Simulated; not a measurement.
Au

Input file:

```
crystal:
  lattice:
    - [0.0, 2.352325, 2.0455]
    - [1.738675, 0.0, 2.0455]
    - [1.738675, 2.352325, 0.0]
  atoms:
    - { symbol: Au, position: [0.0, 0.0, 0.0] }
basis:
  ecutwfc: 500
kpoints:
  mp_grid: { grid: [20, 20, 20] }
hamiltonian:
  xc: r2scan
scf:
  occupations: { method: gaussian, width: 0.15 }
output:
  forces: true
  stress: true
  eigenvalues: true
  write_density: true
  write_potential: true
  elf: true
  volumetric_format: npy
```

Launched as:

```sh
dft run input.yaml --threads 1 --pin off --max-ram 2560MiB --backend cpu --events-out ev --progress --plain --runs-dir out
```

Below, planes, directions and counts refer to the conventional cell (a = 3.48 Å, b = 4.09 Å, c = 4.70 Å, α = 90.00°, β = 90.00°, γ = 90.00°).

Space group Fmmm; changed on purpose from its base cell (strain -0.1500 x Voigt [1, -1, 0, 0, 0, 0], atoms carried along); computed pressure about 12 GPa in this cell; computed without spin polarisation.

Level of theory: DFT r2SCAN, scalar-relativistic, plane waves, PAW.

### Predict the valence pseudo-density and electron localisation function between the atoms.

Au–Au (2.68 Å): ρ is about 0.39 e/Å³ halfway; the ELF is about 0.25 at the midpoint: no shared electron pair shows on this line.
Au–Au (2.93 Å): the density is about 0.26 e/Å³ at the midpoint; the ELF is about 0.20 at the midpoint (no shared electron pair shows on this line).

### Metal or insulator at this level of theory?

It has no gap at the Fermi level in this calculation.

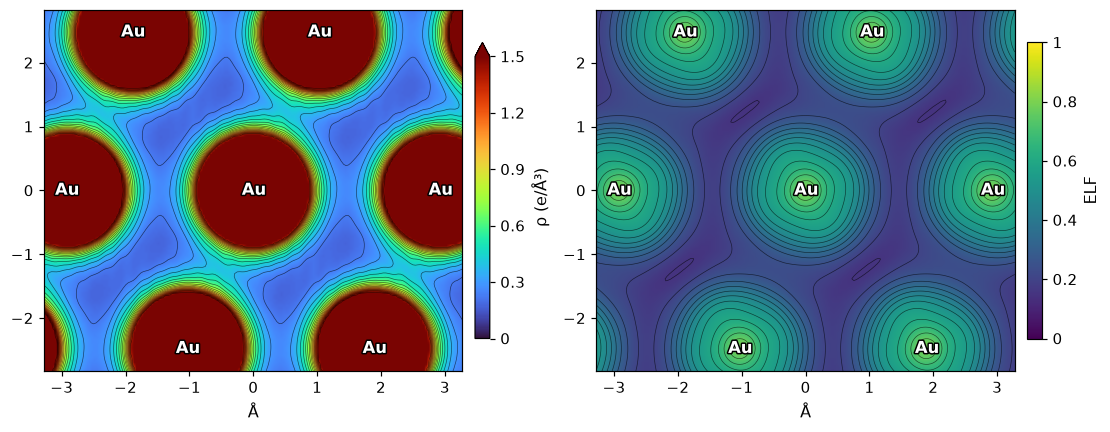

Computed valence pseudo-density and electron localisation function on the (111) plane of the conventional cell, in this order. 

In a PAW calculation such maps are meaningful between the atoms, not at the nuclei.

Time and hardware: the r2SCAN single point behind this took 29 s (wall time) on one thread of Intel Xeon Platinum 8488C (Sapphire Rapids), with a peak memory of 0.62 GiB. The host was shared, and the program was a development build.
